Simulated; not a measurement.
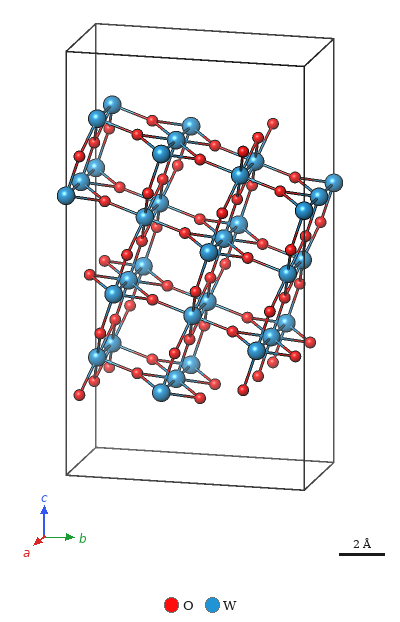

The structure as given in the input (ball-and-stick view of the 2 × 1 repeat of the cell, with the vacuum cut short, seen slightly off an axis). An atom can appear more than once, as a periodic image.

**Single-point calculation, with input and output: WO$_{2}$ (part 1 of 2)**

WO$_{2}$ (slab, 36 atoms in the cell), computed with DFT PBEsol, scalar-relativistic, plane waves, PAW, no spin polarisation.

The structure derives from an entry of the Crystallography Open Database. It belongs to a series of runs on one base structure; here: (2 1 0) slab cut from the bulk. Figures and captions count atoms from 1; the log counts them from 0 in places.

## Input file
```yaml
crystal:
  lattice:
    - [2.6697137328, 0.0, 0.0]
    - [0.0, 11.0800856494, 0.0]
    - [0.0, 0.0, 27.674915557]
  atoms:
    - { symbol: O, position: [0.5, 0.5318098139, 0.2710035369] }
    - { symbol: O, position: [0.0, 0.0560633954, 0.2758586874] }
    - { symbol: W, position: [0.0, 0.4, 0.2885942443] }
    - { symbol: O, position: [0.0, 0.7439366046, 0.3013298013] }
    - { symbol: O, position: [0.5, 0.2681901861, 0.3061849518] }
    - { symbol: W, position: [0.5, 0.1, 0.3286308097] }
    - { symbol: O, position: [0.5, 0.9318098139, 0.3510766676] }
    - { symbol: O, position: [0.0, 0.4560633954, 0.3559318181] }
    - { symbol: W, position: [0.0, 0.8, 0.368667375] }
    - { symbol: O, position: [0.0, 0.1439366046, 0.381402932] }
    - { symbol: O, position: [0.5, 0.6681901861, 0.3862580825] }
    - { symbol: W, position: [0.5, 0.5, 0.4087039404] }
    - { symbol: O, position: [0.5, 0.3318098139, 0.4311497983] }
    - { symbol: O, position: [0.0, 0.8560633954, 0.4360049488] }
    - { symbol: W, position: [0.0, 0.2, 0.4487405057] }
    - { symbol: O, position: [0.0, 0.5439366046, 0.4614760626] }
    - { symbol: O, position: [0.5, 0.0681901861, 0.4663312131] }
    - { symbol: W, position: [0.5, 0.9, 0.488777071] }
    - { symbol: O, position: [0.5, 0.7318098139, 0.511222929] }
    - { symbol: O, position: [0.0, 0.2560633954, 0.5160780794] }
    - { symbol: W, position: [0.0, 0.6, 0.5288136364] }
    - { symbol: O, position: [0.0, 0.9439366046, 0.5415491933] }
    - { symbol: O, position: [0.5, 0.4681901861, 0.5464043438] }
    - { symbol: W, position: [0.5, 0.3, 0.5688502017] }
    - { symbol: O, position: [0.5, 0.1318098139, 0.5912960596] }
    - { symbol: O, position: [0.0, 0.6560633954, 0.5961512101] }
    - { symbol: W, position: [0.0, 0.0, 0.6088867671] }
    - { symbol: O, position: [0.0, 0.3439366046, 0.621622324] }
    - { symbol: O, position: [0.5, 0.8681901861, 0.6264774745] }
    - { symbol: W, position: [0.5, 0.7, 0.6489233324] }
    - { symbol: O, position: [0.5, 0.5318098139, 0.6713691903] }
    - { symbol: O, position: [0.0, 0.0560633954, 0.6762243408] }
    - { symbol: W, position: [0.0, 0.4, 0.6889598977] }
    - { symbol: O, position: [0.0, 0.7439366046, 0.7016954547] }
    - { symbol: O, position: [0.5, 0.2681901861, 0.7065506052] }
    - { symbol: W, position: [0.5, 0.1, 0.7289964631] }
basis:
  ecutwfc: 420
kpoints:
  mp_grid: { grid: [13, 3, 1] }
hamiltonian:
  xc: pbesol
scf:
  occupations: { method: gaussian, width: 0.1 }
output:
  forces: true
  stress: true
  eigenvalues: true
  write_density: true
  write_potential: true
  elf: true
  volumetric_format: npy
efield:
  axis: 3
  dipole_correction: true
  ramp_width: 0.04
```

Hardware: 4 threads of Arm Neoverse V1, 24 GiB of memory available, shared host.

Launch command:
```bash
dft run input.yaml --threads 4 --pin off --max-ram 10240MiB --backend cpu --events-out ev --progress --plain --runs-dir out
```

## What the program printed
```
Engine: dft, aarch64-unknown-linux-gnu
Pseudopotentials: kind: paw
Pseudopotential: O, paw, valence charge 6, recommended cutoff 420 eV (normal), O.paw
Pseudopotential: W, paw, valence charge 14, recommended cutoff 420 eV (normal), W.paw
Functional definition: PBEsol
  exchange = pbesol_x
  correlation = pbesol_c
Crystal: 36 atoms, lattice volume = 818.642 Å³
Basis set: ecut = 420 eV, 16105 PW (Γ), exchange–correlation on 36×150×384 points (8 copies of the dense FFT grid, shifted against one another)
Bands: 192, of which v1, the nominal top of the filled ones, is band 156 counted from 1 (155 counted from 0)
Symmetry: 2 space group operations
Space group: Pm (ITA 6), of the structure as read, at distance tolerance 9.4e-5 Å
k-points: 14 of 39 (time reversal used)
Non-local potential: O, projectors of the file, l = 0: 2, l = 1: 2, l = 2: 1
Non-local potential: W, projectors of the file, l = 0: 3, l = 1: 2, l = 2: 2, l = 3: 1
PAW form: soft (Blöchl's): semilocal exchange-correlation on the pseudo side does not see the compensation charge
PAW frozen core: O, regenerated for the run's functional, and the local potential with it (the file was generated under x = pbe(κ = 0.804, μ = 0.2195149727645171), c = pbe(β = 0.06672455060314922))
PAW frozen core: W, regenerated for the run's functional, and the local potential with it (the file was generated under x = pbe(κ = 0.804, μ = 0.2195149727645171), c = pbe(β = 0.06672455060314922))
PAW one-centre angular grid: O, 110 points (default); XC on 64 Gauss nodes
PAW one-centre angular grid: W, 590 points (default); XC on 64 Gauss nodes
Initial density: superposition of atomic densities (neutral atoms: chi_scale 0, normalization atom), corrected by the library's trained network
Initial wavefunctions: pseudopotential atomic-orbital guess
Functional: x = pbesol(κ = 0.804, μ = 0.12345679012345678), c = pbesol(β = 0.046)
SCF iter   1: F=—  HF=-136536.737448 eV  |F-HF|=—  |Δ(HF+E_count)|=         —  Δρ=2.05e-2  dr2=3.66e1  ethr=1.77e-3  p=0.210 e·Å  D=4.63e-2 V/Å  ΔV_dip=-1.28 eV  dr2_dipole=6.77e0  V_vac-E_F(+/−)=5.03/6.31 eV  ⟨swp⟩=6.9  Hψ=12178  notcnv=0  defer=38
efield: sawtooth ramp at fractional position 0.9800 (placed from the atoms, in the widest stretch of the axis that holds none; the zero of the levels goes with the place), width 0.0400; the density the first Hamiltonian is built on has a dipole p = 0.210 e·Å; the dipole correction subtracts the counter field D = 4.63e-2 V/Å, which shifts the + side's vacuum level by -1.28 eV against the − side's; the planar-averaged density in the ramp window peaks in size at 3.7e-5 e/Å³
preconditioner: auto → LDOS  [metal: Δε(μ)=0.010 eV  Ē_g=10.569 eV  σ=0.100 eV  W_gap=0.06  n_scr=128 (ndim 8)  ℏωp=19.1 eV  f_vac=0.483  D(μ)=11.39/eV (n_scr^D=56)  β→1.0]
SCF iter   2: F=—  HF=-136537.042733 eV  |F-HF|=—  |Δ(HF+E_count)|=   3.05e-1  Δρ=2.78e-2  dr2=3.63e1  ethr=1.77e-3  p=0.165 e·Å  D=3.66e-2 V/Å  ΔV_dip=-1.01 eV  dr2_dipole=5.91e0  V_vac-E_F(+/−)=5.00/6.01 eV  ⟨swp⟩=2.9  Hψ=5232  notcnv=0  defer=379
SCF iter   3: F=—  HF=-136535.751676 eV  |F-HF|=—  |Δ(HF+E_count)|=    1.29e0  Δρ=9.41e-3  dr2=4.58e0  ethr=1.77e-3  p=0.209 e·Å  D=4.61e-2 V/Å  ΔV_dip=-1.28 eV  dr2_dipole=1.13e0  V_vac-E_F(+/−)=4.82/6.10 eV  ⟨swp⟩=2.6  Hψ=4186  notcnv=0  defer=373
SCF iter   4: F=—  HF=-136535.620624 eV  |F-HF|=—  |Δ(HF+E_count)|=   1.31e-1  Δρ=1.42e-3  dr2=1.02e-1  ethr=1.47e-3  p=0.209 e·Å  D=4.61e-2 V/Å  ΔV_dip=-1.28 eV  dr2_dipole=3.32e-2  V_vac-E_F(+/−)=4.81/6.08 eV  ⟨swp⟩=1.9  Hψ=2968  notcnv=0  defer=357
SCF iter   5: F=—  HF=-136535.619806 eV  |F-HF|=—  |Δ(HF+E_count)|=   8.18e-4  Δρ=6.74e-4  dr2=3.78e-3  ethr=3.28e-5  p=0.207 e·Å  D=4.57e-2 V/Å  ΔV_dip=-1.26 eV  dr2_dipole=3.40e-4  V_vac-E_F(+/−)=4.81/6.08 eV  ⟨swp⟩=2.1  Hψ=3778  notcnv=0  defer=360
SCF iter   6: F=—  HF=-136535.620586 eV  |F-HF|=—  |Δ(HF+E_count)|=   7.80e-4  Δρ=2.97e-4  dr2=2.52e-3  ethr=1.21e-6  p=0.204 e·Å  D=4.51e-2 V/Å  ΔV_dip=-1.25 eV  dr2_dipole=1.18e-3  V_vac-E_F(+/−)=4.82/6.07 eV  ⟨swp⟩=2.3  Hψ=4044  notcnv=0  defer=360
SCF iter   7: F=—  HF=-136535.621022 eV  |F-HF|=—  |Δ(HF+E_count)|=   4.37e-4  Δρ=1.49e-4  dr2=2.47e-4  ethr=8.07e-7  p=0.201 e·Å  D=4.45e-2 V/Å  ΔV_dip=-1.23 eV  dr2_dipole=7.74e-6  V_vac-E_F(+/−)=4.84/6.07 eV  ⟨swp⟩=1.9  Hψ=2476  notcnv=0  defer=360
SCF iter   8: F=—  HF=-136535.621063 eV  |F-HF|=—  |Δ(HF+E_count)|=   4.11e-5  Δρ=6.30e-5  dr2=5.19e-5  ethr=7.91e-8  p=0.200 e·Å  D=4.43e-2 V/Å  ΔV_dip=-1.23 eV  dr2_dipole=6.22e-6  V_vac-E_F(+/−)=4.84/6.07 eV  ⟨swp⟩=2.1  Hψ=3584  notcnv=0  defer=360
SCF iter   9: F=—  HF=-136535.620142 eV  |F-HF|=—  |Δ(HF+E_count)|=   9.21e-4  Δρ=2.79e-5  dr2=8.11e-6  ethr=1.66e-8  p=0.200 e·Å  D=4.42e-2 V/Å  ΔV_dip=-1.22 eV  dr2_dipole=7.08e-8  V_vac-E_F(+/−)=4.84/6.07 eV  ⟨swp⟩=2.3  Hψ=4234  notcnv=0  defer=361
SCF iter  10: F=—  HF=-136535.620147 eV  |F-HF|=—  |Δ(HF+E_count)|=   4.82e-6  Δρ=1.27e-5  dr2=1.40e-6  ethr=2.60e-9  p=0.200 e·Å  D=4.41e-2 V/Å  ΔV_dip=-1.22 eV  dr2_dipole=6.07e-8  V_vac-E_F(+/−)=4.85/6.07 eV  ⟨swp⟩=2.6  Hψ=3953  notcnv=0  defer=361
SCF iter  11: F=—  HF=-136535.620148 eV  |F-HF|=—  |Δ(HF+E_count)|=   1.35e-6  Δρ=5.39e-6  dr2=2.87e-7  ethr=4.50e-10  p=0.200 e·Å  D=4.41e-2 V/Å  ΔV_dip=-1.22 eV  dr2_dipole=3.39e-8  V_vac-E_F(+/−)=4.85/6.07 eV  ⟨swp⟩=2.8  Hψ=3982  notcnv=0  defer=361
SCF iter  12: F=-136535.620149 eV  HF=-136535.620149 eV  |F-HF|=2.26e-7  |Δ(HF+E_count)|=   3.92e-7  Δρ=2.08e-6  dr2=3.53e-8  ethr=3.21e-11  p=0.200 e·Å  D=4.41e-2 V/Å  ΔV_dip=-1.22 eV  dr2_dipole=3.76e-9  V_vac-E_F(+/−)=4.85/6.07 eV  ⟨swp⟩=23.4  Hψ=25614  notcnv=0
SCF 1 converged in 12 iterations: F = -136535.620149 eV  dr2 = 3.53e-8
  greatest PAW one-centre occupation: 1.000 electrons in one spin orbital (limit 2), on the W atom at site 5 (counted from 0), in its partial waves of l = 0
```

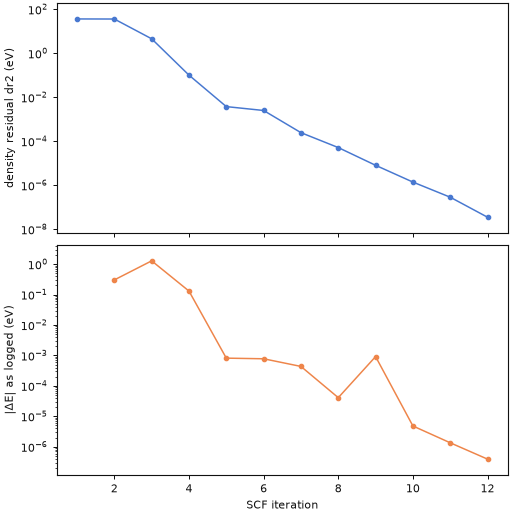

Convergence of the self-consistent field: density residual dr2 and size of the energy change against the SCF iteration. The residual falls at every step.

```
WARN: The output density's exchange-correlation potential varies sharply where the density is thin. Do not read a vacuum level from v_tot or v_xc, or from such a field of the output density. On a cell that repeats whose density bears no net charge and no dipole along the vacuum's axis use v_es (v_loc + v_h of the components); under efield.dipole_correction with no amplitude use v_es + v_field, which holds any external_charges[].barrier, or the levels of the report's work_function block, which leave it out; under a non-zero efield.amplitude the vacuum is tilted and has no level; on a cell that repeats and bears such a dipole with no correction it is tilted too, and efield.dipole_correction with no amplitude gives each side of its ramp a level where efield: is served; in a cell that repeats whose density bears a net charge (total_charge, or a fill off its count) it is curved and has none; of a slab under crystal.periodic whose density bears no net charge use v_es, which has a level on each side, short of where the two are joined; of another it falls or rises all the way out and has none; of a slab beside external_charges read slab_vacuum_level instead, which it has where they leave it neutral. The grid or the basis barely resolves most such structure, and the values can differ between equally converged runs; as a rule a tighter scf.convergence.dr2_threshold does not remove it. Where the density itself ripples (under the LDA too) a higher basis.ecutwfc lessens it. The files hold the spikes' plane waves up to the density's cutoff. Files: v_tot_of_output_density and the like, and their columns of v_z.tsv (output.write_potential); v_xc_of_output_density and the like, and their columns of v_comp_z.tsv (output.write_potential_components). Measured: with its Gaussian average of σ = 0.25 Å subtracted twice, the exchange-correlation potential is over 0.1 eV at 1171 of the grid points where the equally averaged density (valence and model cores) is under 1e-3 e/Å³, and 0.291 eV at the most among them, at an averaged density of 1.2e-6 e/Å³. The input density's (outcome.potential() and, of a run that writes arrays, v_tot and v_xc) is over 0.1 eV, so measured, at 941 points of its own thin density, 0.273 eV at the most. See output.write_potential in the manual, Limitations
SCF converged after 12 iterations
Free energy (F): -136535.620149 eV
Harris-Foulkes:  -136535.620149 eV  (|F-HF|=2.26e-7)
Internal energy: -136535.546267 eV  (E = F + TS)
E sigma→0 (E₀):  -136535.583208 eV
Entropy (-TS):   -0.073882 eV (-2.052 meV/atom)
Fermi energy:    4.048802 eV
Dipole field:    D = 0.044157 V/Å  (p = 0.199772 e·Å, saw-weighted, corrected)
Work function:   Φ+ = 4.8458 eV   Φ− = 6.0678 eV
Levels:          The Fermi level and band energies are counted from a zero that moves with the ramp; work functions are not
--- Per-component energies (eV) ---
  E_band       = -5187.733350
  E_kinetic    = 9576.494642
  E_local      = -389892.630409  (includes V_loc(G=0)·N_el)
  E_nonlocal   = 1192.639630
  E_hartree    = 190692.441515
  E_xc         = -4904.491170
  E_vxc        = -5072.138227  (∫ρ·V_xc dr)
  E_paw        = -104885.189114  (= ΣΔE_a)
  E_vpaw       = -2377.230749  (= ΣTr[D̂ρ^β])
  E_aug_tail   = 0.057826  (compensation charges beyond the density's cutoff)
  E_efield     = 0.004411  (sawtooth field / dipole correction)
  E_vefield    = 0.178053  (∫n·V_field dr)
  E_ewald      = 161681.617985
  E_core_change = 3.508416  (= ΣΔE_core)
  E_smearing   = -0.073882  (= −TS)
  E_closure    = 0.000000  (closes the sum)
  Σ components = -136535.620149   (vs F -136535.620149, Δ=0.00e0)
--- Forces (eV/Å), atoms counted from 1 ---
  atom   1  O     -0.00000000    -3.69872106     0.36943006
  atom   2  O      0.00000000     1.39451768     3.51437490
  atom   3  W      0.00000000     4.61490070     1.07849606
  atom   4  O      0.00000000     2.10436738     6.18281955
  atom   5  O     -0.00000000    -0.12460927    -0.12053396
  atom   6  W     -0.00000000    -2.20915852    -4.17338551
  atom   7  O      0.00000000     0.43463713     1.02780362
  atom   8  O     -0.00000000    -0.64368799    -0.83918060
  atom   9  W     -0.00000000    -2.42675875    -8.67121386
  atom  10  O      0.00000000     0.16255645     0.18045680
  atom  11  O      0.00000000    -0.21683129     0.86150307
  atom  12  W      0.00000000     0.34719794    -0.30736392
  atom  13  O      0.00000000     0.11442464    -0.08108067
  atom  14  O      0.00000000     0.33431017     1.08277993
  atom  15  W     -0.00000000    -0.07188121     0.00086145
  atom  16  O     -0.00000000    -0.17573206    -0.29695520
  atom  17  O     -0.00000000    -0.01315155     0.00272047
  atom  18  W     -0.00000000    -0.07329171    -0.24168847
  atom  19  O      0.00000000    -0.00192909     0.06359479
  atom  20  O      0.00000000     0.08677406     0.22136203
  atom  21  W      0.00000000     0.11781140     0.05404501
  atom  22  O      0.00000000     0.14351168     0.28689950
  atom  23  O     -0.00000000    -0.08686426     0.06655543
  atom  24  W      0.00000000     0.03992597     0.09490873
  atom  25  O      0.00000000     0.19468122    -0.08127555
  atom  26  O     -0.00000000    -0.11009977    -0.24865056
  atom  27  W     -0.00000000    -0.37780356    -0.09114770
  atom  28  O      0.00000000     0.19825862     1.00723700
  atom  29  O     -0.00000000    -0.09580530    -0.33308077
  atom  30  W      0.00000000     1.59008330     3.71740509
  atom  31  O      0.00000000    -0.17379464     0.26687577
  atom  32  O      0.00000000    -0.34565059     0.66325800
  atom  33  W     -0.00000000    -0.27461407    -2.20174571
  atom  34  O     -0.00000000    -0.96862306    -2.99899862
  atom  35  O      0.00000000    -1.44838463     1.58457280
  atom  36  W      0.00000000     1.65944643    -1.64160117
  max |Σ_I F_I| component: 5.78e-5 eV/Å
--- Stress (GPa, compression-positive) ---
        0.492036      -0.000000      -0.000000
       -0.000000      -2.166527      -1.010325
       -0.000000      -1.010325      -4.936879
  P = ⅓ Tr σ = -2.2038 GPa (-22.038 kbar)
--- Band table (eV; the first three rows and the last of 14) ---
```

Timing: the PBEsol single point behind this (36 atoms in its input) needed 2.7 min (wall time) on 4 threads of Arm Neoverse V1. The machine was shared, so the time is rough. The program was a development build.
